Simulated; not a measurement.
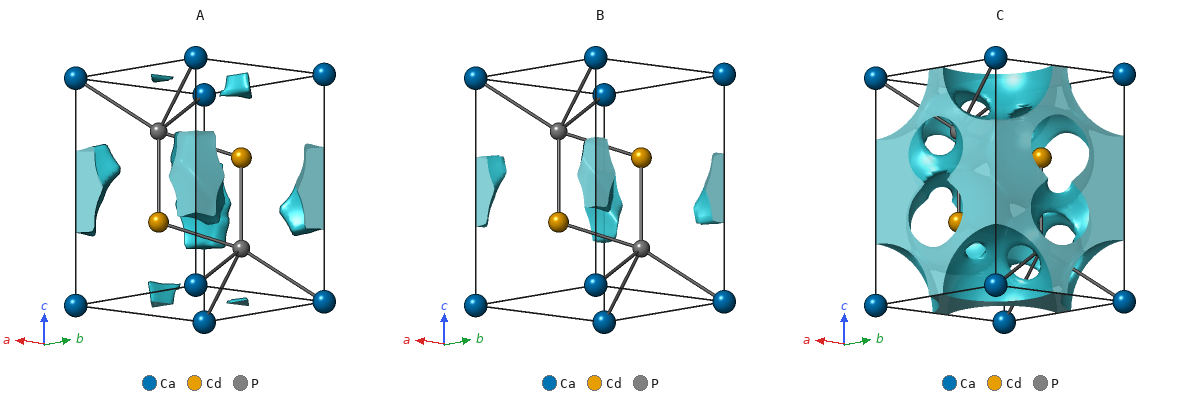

Three surfaces of the space that a probe's centre can reach in CaCd₂P₂ (P-3m1), computed for probe radii of 0.15, 0.50, 0.70 Å, in shuffled order. Pale faces close the region where the drawn box cuts it.

Atoms are hard spheres with covalent radii (Cordero): Ca 1.76 Å, Cd 1.44 Å, P 1.07 Å.

Source of the atomic positions: a calculation's input that goes back to an entry of the Crystallography Open Database (an earlier step may have relaxed or displaced it).

```cif
data_structure
_symmetry_space_group_name_H-M 'P 1'
_symmetry_Int_Tables_number 1
_cell_length_a 4.3124
_cell_length_b 4.3124
_cell_length_c 7.0624
_cell_angle_alpha 90.000
_cell_angle_beta 90.000
_cell_angle_gamma 120.000
_cell_volume 113.74
loop_
_atom_site_label
_atom_site_type_symbol
_atom_site_fract_x
_atom_site_fract_y
_atom_site_fract_z
_atom_site_occupancy
Ca1 Ca 0.00000 0.00000 0.00000 1
Cd1 Cd 0.33333 0.66667 0.63896 1
Cd2 Cd 0.66667 0.33333 0.36104 1
P1 P 0.33333 0.66667 0.23936 1
P2 P 0.66667 0.33333 0.76064 1
```

Question: Which panel belongs to which radius, and what does each show?

Answer: C: 0.15 Å, a three-dimensional network, 32 % of the volume. A: 0.50 Å, isolated pockets that do not connect across cells, 6.1 % of the volume. B: 0.70 Å, isolated pockets that do not connect across cells, 2 % of the volume. The larger the probe, the smaller the space left to it.

Timing: the PBE single point behind this (5 atoms in its input) took 76 s on one thread of Arm Neoverse V1. Launch command: `dft run input.yaml --threads 1 --pin off --max-ram 2560MiB --backend cpu --events-out ev --progress --plain --runs-dir out`. The host was shared with other jobs. The program was a development build.
